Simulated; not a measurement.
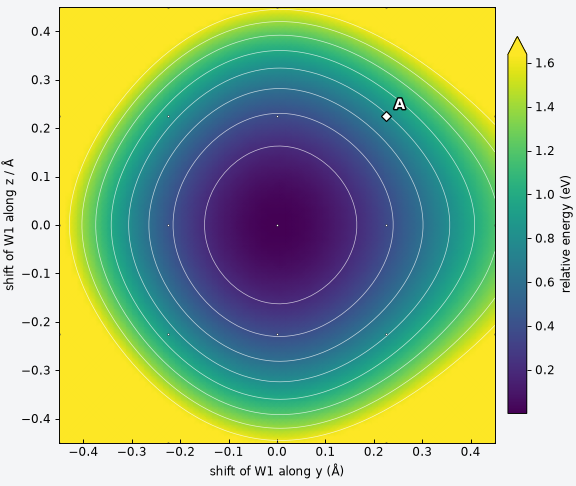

WC (P-6m2, No. 187; 2 atoms in the cell). Atom W1 is moved over a plane while all other atoms and the cell stay fixed (its periodic images move with it) (x along [1 0 0], y along [1 2 0], z along [0 0 1] of the conventional cell). First axis: shift of W1 along y. Second axis: shift of W1 along z. The scan uses a 5 × 5 grid; 15 points were computed and 10 follow by symmetry. Points are written as (first, second). All energies are given in eV per cell relative to the lowest grid point. The reference cell is the one listed in the database, not relaxed at this level. Level of theory: DFT PBEsol, scalar-relativistic, plane waves, PAW. Settings: cutoff 420 eV, k-mesh 18×18×16 in the order of the run's cell vectors, gaussian smearing 0.15 eV, no spin polarisation.

Drawn: a smooth colour map with a few white contour lines, dots at the grid points, one colour for all values above the top of the scale, the point A. Between grid points the surface is interpolated.

**Which way does the force act at A, and how strong is it?**

A, at (0.225 Å, 0.225 Å), is not a stationary point. The computed force is 5.1 eV/Å in the plane, pointing down and left in the picture (components −3.2 and −3.9 eV/Å).
